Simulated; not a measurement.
Start from this file.

```
Ge
1.0
     3.88765    0.00000    0.00000
    -1.94383    3.36681    0.00000
     0.00000    0.00000    6.21991
Ge
4
Direct
  0.66667 0.33333 0.06745
  0.33333 0.66667 0.56745
  0.66667 0.33333 0.43255
  0.33333 0.66667 0.93255
```

> Describe what this structure looks like.

The element is germanium. The symmetry is that of P6_3/mmc (No. 194), on a primitive hexagonal lattice. Its structure type: hexagonal diamond (lonsdaleite type). The cell holds four atoms. Ge is linked to four Ge in a tetrahedral arrangement at 2.27 to 2.40 Å. The bonds build a three-dimensional framework.

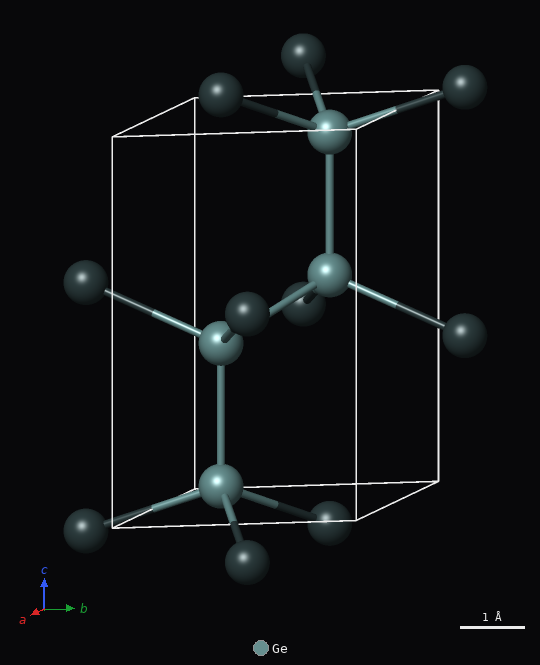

Drawn in the ball-and-stick manner and seen slightly off an axis. The wireframe shows the conventional unit cell. Atoms of adjacent cells appear where they bond to atoms in the box, in fainter colours.

Its origin is a structure listed in the Materials Project. The cell was then strained or its atoms displaced on purpose. A calculation with the program used it as input.

At this level of theory the cell isn't at rest (compressed, at 14 GPa and force components up to 1.5 eV/Å), so its distances can differ from those at equilibrium, the more so the softer the solid.

Timing: the PBE single point behind this (4 atoms in its input) took 4.4 s (wall time) on one thread (processor not recorded). Launch command: `dft run input.yaml --threads 1 --pin off --max-ram 1331MiB --backend cpu --events-out ev --progress --plain --runs-dir out`. The program was a development build.
